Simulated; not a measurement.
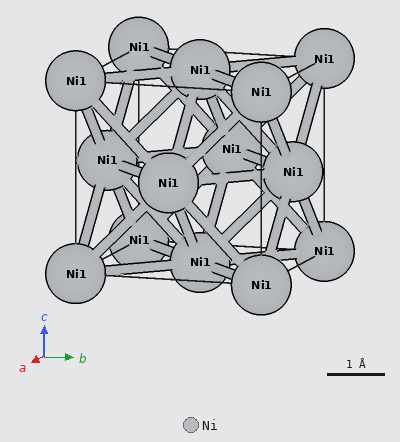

Figure 1. The input geometry of run A (ball-and-stick view of the cell 4 times as large as that of the calculation, set on its symmetry axes, seen slightly off an axis; atoms are numbered from 1 in the order of the input).

# Two runs on Ni

System: Ni (1 atom in the cell).
Method of run A: Kohn-Sham DFT of a periodic cell, BLYP with D3(BJ), built-in PAW, spin-polarised.

The structure derives from a Materials Project entry. Text and figures count atoms from 1; the logs count them from 0 in places.

## Input file, run A
```yaml
crystal:
  lattice:
    - [0.0, 1.737572933, 1.737572933]
    - [1.737572933, 0.0, 1.737572933]
    - [1.737572933, 1.737572933, 0.0]
  atoms:
    - { symbol: Ni, position: [0.0, 0.0, 0.0], spin: 1.0 }
hamiltonian:
  xc: blyp
  pseudopotentials: { kind: paw }
  dispersion: d3bj
magnetization:
  spin_polarized: true
kpoints:
  mp_grid: { grid: [13, 13, 13] }
scf:
  occupations: { method: fermi_dirac, width: 0.05 }
output:
  forces: true
  stress: true
  write_density: true
  write_potential: true
  elf: true
  volumetric_format: npy
relax:
  f_tol: 0.01
  max_steps: 40
  cell: { stress_tol: 0.05 }
```

Launched with:
```bash
dft run input.yaml --threads 2 --pin off --max-ram 5632MiB --backend cpu --events-out ev --progress --plain --runs-dir out
```

Hardware: 2 threads of Arm Neoverse V2, 24 GiB of memory available, shared host.

## Output, shortened to warnings, some set-up lines, iterations and results (run A)
```
Basis set: ecut = 420 eV, 181 PW (Γ), exchange–correlation on 36×36×36 points (8 copies of the dense FFT grid, shifted against one another)
Symmetry: 48 space group operations
k-points: 84 of 2197
Initial density: superposition of atomic densities (chi_scale 0.1, normalization cell)
[...]
SCF iter   1: F=—  HF=-5848.261477 eV  |F-HF|=—  |Δ(HF+E_count)|=         —  Δρ=6.44e-2 (↑2.87e-2 ↓6.44e-2)  dr2=5.13e-1  dr2_m=3.34e-2  M=0.917 μB ∫|m|=0.979 μB  β_m=0.30  …
SCF iter   2: F=—  HF=-5848.275644 eV  |F-HF|=—  |Δ(HF+E_count)|=   1.42e-2  Δρ=3.89e-2 (↑3.64e-2 ↓3.89e-2)  dr2=2.69e-1  dr2_m=7.62e-3  M=0.820 μB ∫|m|=0.896 μB  β_m=0.24  …
SCF iter   3: F=—  HF=-5848.471047 eV  |F-HF|=—  |Δ(HF+E_count)|=         —  Δρ=4.16e-2 (↑1.71e-2 ↓4.16e-2)  dr2=4.08e-2  dr2_m=7.44e-2  M=0.680 μB ∫|m|=0.747 μB  β_m=0.24  …
SCF iter   4: F=—  HF=-5848.752326 eV  |F-HF|=—  |Δ(HF+E_count)|=   2.81e-1  Δρ=3.27e-2 (↑1.53e-2 ↓3.27e-2)  dr2=2.09e-2  dr2_m=5.17e-2  M=0.667 μB ∫|m|=0.736 μB  β_m=0.62  …
SCF iter   5: F=—  HF=-5849.335128 eV  |F-HF|=—  |Δ(HF+E_count)|=   5.83e-1  Δρ=2.61e-2 (↑1.71e-2 ↓2.61e-2)  dr2=1.12e-1  dr2_m=2.16e-3  M=0.616 μB ∫|m|=0.690 μB  β_m=0.56  …
[... 31 lines ...]
SCF iter   6: F=—  HF=-5849.330012 eV  |F-HF|=—  |Δ(HF+E_count)|=  8.91e-10  Δρ=3.67e-7 (↑1.56e-7 ↓3.67e-7)  dr2=1.23e-11  dr2_m=1.39e-12  M=0.618 μB ∫|m|=0.691 μB  β_m=0.86  …
SCF iter   7: F=—  HF=-5849.330012 eV  |F-HF|=—  |Δ(HF+E_count)|=  3.64e-12  Δρ=9.20e-8 (↑7.86e-8 ↓9.20e-8)  dr2=1.81e-12  dr2_m=8.57e-15  M=0.618 μB ∫|m|=0.691 μB  β_m=0.93  …
SCF iter   8: F=-5849.330012 eV  HF=-5849.330012 eV  |F-HF|=2.73e-12  |Δ(HF+E_count)|=  4.55e-12  Δρ=7.92e-8 (↑5.37e-8 ↓7.92e-8)  dr2=1.09e-12  dr2_m=1.79e-14  M=0.618 μB …
SCF 4 converged in 8 iterations: F = -5849.330012 eV  dr2 = 1.09e-12
relax step   4: F+E_penalty+E_count = -5849.33001199 eV  Δ(F+E_penalty+E_count) = -1.608e-5 eV  max|allowed force component| = 0.000e0 eV/Å  Δτ_max = 0.0000 Å  P = +0.005 GPa …
basis re-selected at this cell: Δ(F+E_penalty+E_count) = -1.608e-5 eV, ΔP = +0.002 GPa vs the last step (what re-selecting the basis moved, of the pressure what is left beyond the Pulay correction that the steps carried, after the strain that the cell walked since its last selection, with what the …
SCF converged after 8 iterations
Magnetization: 0.6180 μB (9.3090 up, 8.6910 down)
Absolute magnetization: 0.6923 μB (∫|ρ↑−ρ↓|, with the PAW one-centre terms)
Spin contamination: 0.0055 ħ² per cell (⟨S²⟩ above its minimum at these occupations)
Per-site moments (μB) at R_I (Å): [(0.6500057159064753, 1.0150524249747417)]
Free energy (F): -5849.330012 eV
Harris-Foulkes:  -5849.330012 eV  (|F-HF|=2.73e-12)
Internal energy: -5849.317712 eV  (E = F + TS)
E sigma→0 (E₀):  -5849.323862 eV
Entropy (-TS):   -0.012300 eV (-12.300 meV/atom)
Fermi energy:    19.355157 eV
--- Per-component energies (eV) ---
  E_band       = -262.936033
  E_kinetic    = 284.009930
  E_local      = -3385.461694  (includes V_loc(G=0)·N_el)
  E_nonlocal   = 631.601732
  E_hartree    = 1419.662070
  E_xc         = -83.576667
  E_vxc        = -107.613486  (∫ρ·V_xc dr)
  E_paw        = -1641.109700  (= ΣΔE_a)
  E_vpaw       = -524.797231  (= ΣTr[D̂ρ^β])
  E_aug_tail   = 0.000497  (compensation charges beyond the density's cutoff)
  E_ewald      = -3073.360970
  E_disp       = -1.086746  (pairwise vdW)
  E_core_change = 0.003837  (= ΣΔE_core)
  E_smearing   = -0.012300  (= −TS)
  E_closure    = 0.000000  (closes the sum)
  Σ components = -5849.330012   (vs F -5849.330012, Δ=0.00e0)
--- Forces (eV/Å), atoms counted from 1 ---
  atom   1  Ni    -0.00000000     0.00000000     0.00000000
  max |Σ_I F_I| component: 3.70e-32 eV/Å
--- Stress (GPa, compression-positive) ---
        0.004688      -0.000000      -0.000000
       -0.000000       0.004688      -0.000000
       -0.000000      -0.000000       0.004688
  P = ⅓ Tr σ = 0.0047 GPa (0.047 kbar)
--- Relaxed structure (3 steps of the walk, 3 accepted, 1 SCFs on fresh bases) ---
  F+E_penalty+E_count = -5849.33001199 eV   max|allowed force component| = 0.000e0 eV/Å   (the final SCF, on the basis selected at the relaxed cell)
  cell:  # Å, volume = 10.5361 Å³
    - [1.1066511133945109e-34, 1.7400010980836103, 1.7400010980836103]
    - [1.7400010980836103, -5.095372032895589e-35, 1.7400010980836103]
[...]
```

The input of run B differs as follows (lines with − go, lines with + come):
```diff
-  dispersion: d3bj
+  dispersion: d4
```

What does this change do to the results?

The total energies belong to different models, so their difference says nothing on which is more stable or more accurate. The volume per atom goes from 10.54 to 10.71 Å³. The SCF takes 42 iterations over all geometry steps against 33. On the same kind of shared host run B took about 1.5 times as long.

## Output, shortened to warnings, some set-up lines, iterations and results (run B)
```
Basis set: ecut = 420 eV, 181 PW (Γ), exchange–correlation on 36×36×36 points (8 copies of the dense FFT grid, shifted against one another)
Symmetry: 48 space group operations
k-points: 84 of 2197
Initial density: superposition of atomic densities (chi_scale 0.1, normalization cell)
[...]
SCF iter   1: F=—  HF=-5848.085204 eV  |F-HF|=—  |Δ(HF+E_count)|=         —  Δρ=6.44e-2 (↑2.87e-2 ↓6.44e-2)  dr2=5.13e-1  dr2_m=3.34e-2  M=0.917 μB ∫|m|=0.979 μB  β_m=0.30  …
SCF iter   2: F=—  HF=-5848.099371 eV  |F-HF|=—  |Δ(HF+E_count)|=   1.42e-2  Δρ=3.89e-2 (↑3.64e-2 ↓3.89e-2)  dr2=2.69e-1  dr2_m=7.62e-3  M=0.820 μB ∫|m|=0.896 μB  β_m=0.24  …
SCF iter   3: F=—  HF=-5848.294774 eV  |F-HF|=—  |Δ(HF+E_count)|=         —  Δρ=4.16e-2 (↑1.71e-2 ↓4.16e-2)  dr2=4.08e-2  dr2_m=7.44e-2  M=0.680 μB ∫|m|=0.747 μB  β_m=0.24  …
SCF iter   4: F=—  HF=-5848.576053 eV  |F-HF|=—  |Δ(HF+E_count)|=   2.81e-1  Δρ=3.27e-2 (↑1.53e-2 ↓3.27e-2)  dr2=2.09e-2  dr2_m=5.17e-2  M=0.667 μB ∫|m|=0.736 μB  β_m=0.62  …
SCF iter   5: F=—  HF=-5849.158855 eV  |F-HF|=—  |Δ(HF+E_count)|=   5.83e-1  Δρ=2.61e-2 (↑1.71e-2 ↓2.61e-2)  dr2=1.12e-1  dr2_m=2.16e-3  M=0.616 μB ∫|m|=0.690 μB  β_m=0.56  …
[... 42 lines ...]
SCF iter   7: F=—  HF=-5849.156591 eV  |F-HF|=—  |Δ(HF+E_count)|=   1.99e-6  Δρ=3.47e-7 (↑3.47e-7 ↓1.77e-7)  dr2=1.39e-11  dr2_m=8.41e-13  M=0.619 μB ∫|m|=0.694 μB  β_m=0.94  …
SCF iter   8: F=—  HF=-5849.156591 eV  |F-HF|=—  |Δ(HF+E_count)|=  5.28e-11  Δρ=1.26e-7 (↑8.65e-8 ↓1.26e-7)  dr2=2.79e-12  dr2_m=4.53e-14  M=0.619 μB ∫|m|=0.694 μB  β_m=0.95  …
SCF iter   9: F=-5849.156591 eV  HF=-5849.156591 eV  |F-HF|=1.82e-12  |Δ(HF+E_count)|=  3.64e-12  Δρ=3.95e-8 (↑2.72e-8 ↓3.95e-8)  dr2=2.83e-13  dr2_m=4.57e-15  M=0.619 μB …
SCF 5 converged in 9 iterations: F = -5849.156591 eV  dr2 = 2.83e-13
relax step   5: F+E_penalty+E_count = -5849.15659060 eV  Δ(F+E_penalty+E_count) = -1.051e-4 eV  max|allowed force component| = 0.000e0 eV/Å  Δτ_max = 0.0000 Å  P = +0.017 GPa …
basis re-selected at this cell: Δ(F+E_penalty+E_count) = -1.051e-4 eV, ΔP = +0.016 GPa vs the last step (what re-selecting the basis moved, of the pressure what is left beyond the Pulay correction that the steps carried, after the strain that the cell walked since its last selection, with what the …
SCF converged after 9 iterations
Magnetization: 0.6188 μB (9.3094 up, 8.6906 down)
Absolute magnetization: 0.6949 μB (∫|ρ↑−ρ↓|, with the PAW one-centre terms)
Spin contamination: 0.0057 ħ² per cell (⟨S²⟩ above its minimum at these occupations)
Per-site moments (μB) at R_I (Å): [(0.6514482530893423, 1.0205510738645673)]
Free energy (F): -5849.156591 eV
Harris-Foulkes:  -5849.156591 eV  (|F-HF|=1.82e-12)
Internal energy: -5849.144023 eV  (E = F + TS)
E sigma→0 (E₀):  -5849.150307 eV
Entropy (-TS):   -0.012568 eV (-12.568 meV/atom)
Fermi energy:    18.974855 eV
--- Per-component energies (eV) ---
  E_band       = -269.117591
  E_kinetic    = 283.698925
  E_local      = -3412.293627  (includes V_loc(G=0)·N_el)
  E_nonlocal   = 631.682118
  E_hartree    = 1430.113263
  E_xc         = -83.431534
  E_vxc        = -107.412122  (∫ρ·V_xc dr)
  E_paw        = -1641.218517  (= ΣΔE_a)
  E_vpaw       = -525.019911  (= ΣTr[D̂ρ^β])
  E_aug_tail   = 0.000461  (compensation charges beyond the density's cutoff)
  E_ewald      = -3056.801943
  E_disp       = -0.897005  (pairwise vdW)
  E_core_change = 0.003837  (= ΣΔE_core)
  E_smearing   = -0.012568  (= −TS)
  E_closure    = -0.000000  (closes the sum)
  Σ components = -5849.156591   (vs F -5849.156591, Δ=0.00e0)
--- Forces (eV/Å), atoms counted from 1 ---
  atom   1  Ni     0.00000000     0.00000000    -0.00000000
  max |Σ_I F_I| component: 2.82e-32 eV/Å
--- Stress (GPa, compression-positive) ---
        0.017410      -0.000000      -0.000000
       -0.000000       0.017410      -0.000000
       -0.000000      -0.000000       0.017410
  P = ⅓ Tr σ = 0.0174 GPa (0.174 kbar)
--- Relaxed structure (4 steps of the walk, 4 accepted, 1 SCFs on fresh bases) ---
  F+E_penalty+E_count = -5849.15659060 eV   max|allowed force component| = 0.000e0 eV/Å   (the final SCF, on the basis selected at the relaxed cell)
  cell:  # Å, volume = 10.7082 Å³
    - [-2.4003967667818026e-34, 1.7494268724287243, 1.7494268724287243]
    - [1.7494268724287243, -3.1248972813893536e-34, 1.7494268724287243]
[...]
```

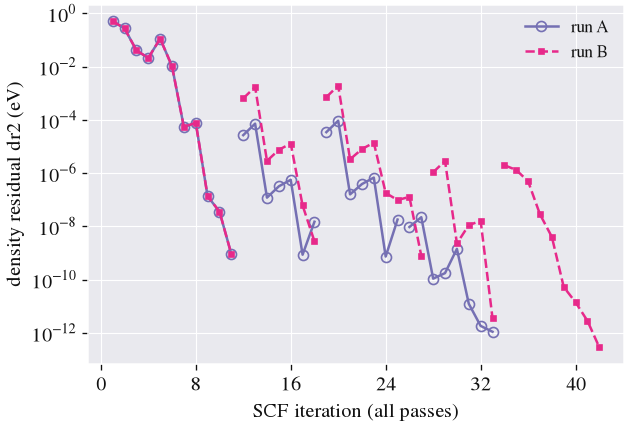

Figure 2. Convergence of the two runs: density residual dr2 against the SCF iteration. A break in a curve parts two SCF passes. Run A takes 33 iterations in all, and run B takes 42.

## The two runs side by side

```tsv
quantity	run A	run B
outcome	converged	converged
free energy per atom (eV)	−5849.3300	−5849.1566
energy per atom, smearing taken to zero (eV)	−5849.3239	−5849.1503
gap on the mesh (eV)	0.00	0.00
net moment of the cell (μB)	0.62	0.62
absolute moment of the cell (μB)	0.69	0.69
pressure (GPa)	0.00	0.02
volume per atom (Å³)	10.54	10.71
largest force (eV/Å)	0.000	0.000
SCF iterations	33	42
irreducible k-points	84	84
wall time (shared host)	4.4 s	6.4 s
```

For both runs: Points of doubt noted for this run: forces on files of another functional.
